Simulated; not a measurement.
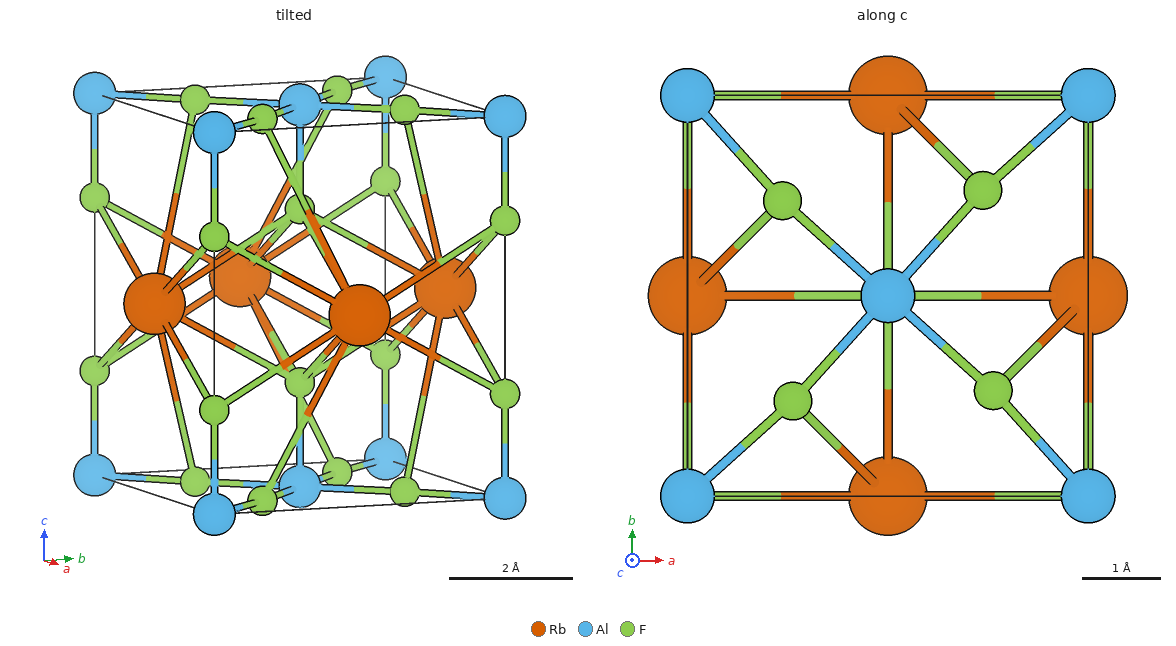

Structure drawing (ball-and-stick), viewed slightly off an axis and along the c axis. The frame is the conventional unit cell; atoms at its boundary are shown with their periodic copies.

RbAlF4, space group P4/mbm (No. 127), a = 5.14 Å, b = 5.14 Å, c = 6.30 Å, α = 90.00°, β = 90.00°, γ = 90.00°.

Setup: DFT, PAW plane waves, PBEsol; a cutoff energy of 420 eV, 5×5×4 k-mesh, Fermi-Dirac smearing of 0.017 eV, no spin polarisation.

> Is it conducting or gapped at this level?

An insulator at this level, with a gap of 7.08 eV on the k-mesh (the true edges may lie between mesh points, so the gap can be somewhat smaller).

> State the hydrostatic pressure.

The computed pressure is 3.7 GPa (compressed: it would expand). The stress isn't hydrostatic: its largest component is 6.1 GPa in size.

The structure is a structure as deposited in the Crystallography Open Database, scaled to 100.8 % of the listed volume; no relaxation was done. An electronic-structure calculation with the program was run on it.

At this level of theory the cell isn't at rest (forces up to 1.2 eV/Å), so its distances can differ from those at equilibrium, the more so the softer the solid.

Run time: the run behind this (12 atoms in its input) took 72 s of wall time on one thread (processor not recorded). The program was a development build.
